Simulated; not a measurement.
TiAl (4 atoms in the cell), run with an electronic-structure code.

```
crystal:
  lattice:
    - [-2.7650274506, 0.0, 0.0]
    - [0.0, 2.7650274506, 4.004032621]
    - [0.0, 2.7650274506, -4.004032621]
  atoms:
    - { symbol: Ti, position: [1.0033451696, 0.4965837042, 0.5052561911] }
    - { symbol: Ti, position: [0.9966548304, 0.0034162958, -0.0052561911] }
    - { symbol: Al, position: [0.5238647312, 0.4946973622, 0.0020221635] }
    - { symbol: Al, position: [0.4761352688, 0.0053026378, 0.4979778365] }
basis:
  ecutwfc: 420
kpoints:
  mp_grid: { grid: [12, 8, 8] }
hamiltonian:
  xc: lda
scf:
  occupations: { method: fixed }
  max_iter: 50
output:
  forces: true
  eigenvalues: true
  stress: true
```

Command:
```bash
dft run input.yaml --threads 1 --pin off --max-ram 2560MiB --backend cpu --events-out ev --progress --plain --runs-dir out
```

What does the convergence history look like?

Answer. It converged, after 8 iterations. The residual falls almost steadily, with no more than small rises or pauses. The input holds an odd setting (fixed occupations whatever the gap). The SCF closed, but its energy differs from that of a run with usual settings by more than 1 meV per atom.

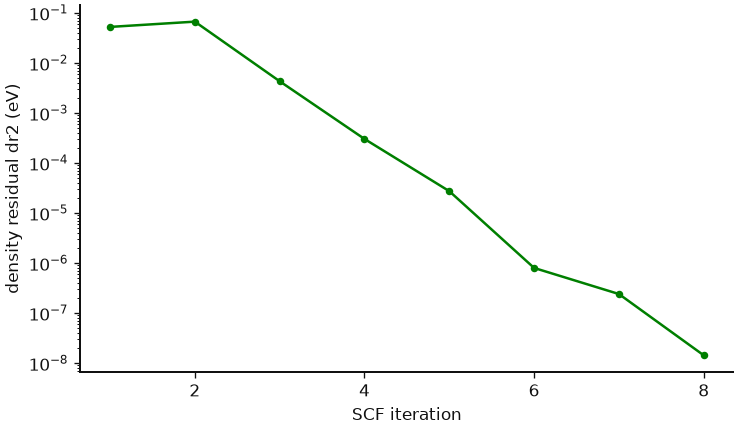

SCF iterations of a calculation: density residual dr2. The starting density is a sum of atomic densities corrected by a trained network.

Of two timed runs behind this (inputs of 4 atoms), the shorter took 14 s of wall time and the longer 15 s, on one thread of Intel Xeon 6975P-C (Granite Rapids). Among them: LDA single point, 14 s. The hosts were shared, and the program was a development build.
